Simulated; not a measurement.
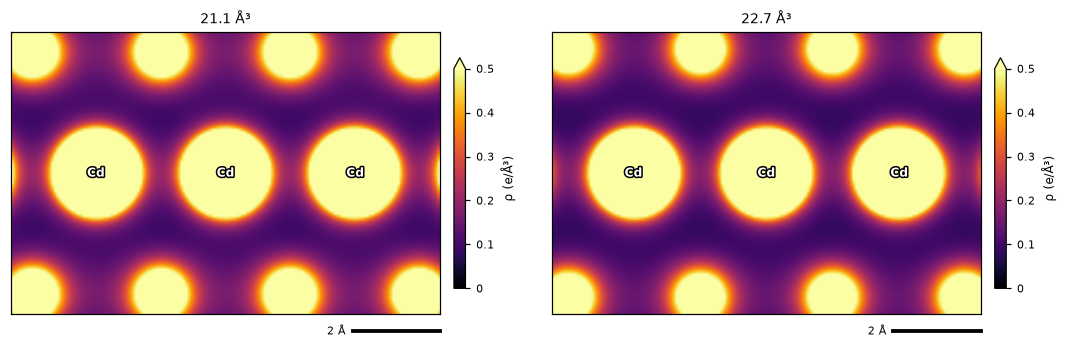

Cd. The valence pseudo-density of cells scaled evenly to different volumes (given per atom above each panel), on the (010) plane of each (indices in the axes of the cell below), at one length scale and on one colour scale.

Level of theory: DFT, PBE, PAW with the program's default frozen-core files, scalar-relativistic.

Core electrons are frozen (PAW), and the valence fields are smoothed inside the atomic spheres.

The largest cell:

```yaml
crystal:
  lattice:
    - [3.02772, 0.00000, 0.00000]
    - [-1.51386, 2.62208, 0.00000]
    - [0.00000, 0.00000, 5.70976]
  atoms:
    - { symbol: Cd, position: [0.33333, 0.66667, 0.25000] }
    - { symbol: Cd, position: [0.66667, 0.33333, 0.75000] }
```

| volume (Å³/atom) | Cd–Cd contact in the plane (Å) | ρ at its midpoint (e/Å³) | pressure (GPa) | 
| --- | --- | --- | --- |
| 21.05 | 2.954 | 0.206 | 4.7 | 
| 21.59 | 2.979 | ? | ? | 
| 22.66 | 3.028 | 0.183 | 0.4 | 

What values belong in the row with question marks?

Answer. Over the known rows ln ρ falls by 1.60 per Å of Cd–Cd distance (the line through the two), which gives 0.198 e/Å³ at 2.979 Å; the calculation gives 0.198 e/Å³. For the pressure, a straight line in volume between the neighbouring rows gives 3.3 GPa; the calculation gives 3.0.

Cost: 3 timed runs behind this (inputs of 2 atoms) needed 5.6 to 11 s of wall time each, on one thread of Arm Neoverse V2. Launch command: `dft run input.yaml --threads 1 --pin off --max-ram 3072MiB --backend cpu --events-out ev --progress --plain --runs-dir out`. The hosts were shared with other jobs. The program was a development build.
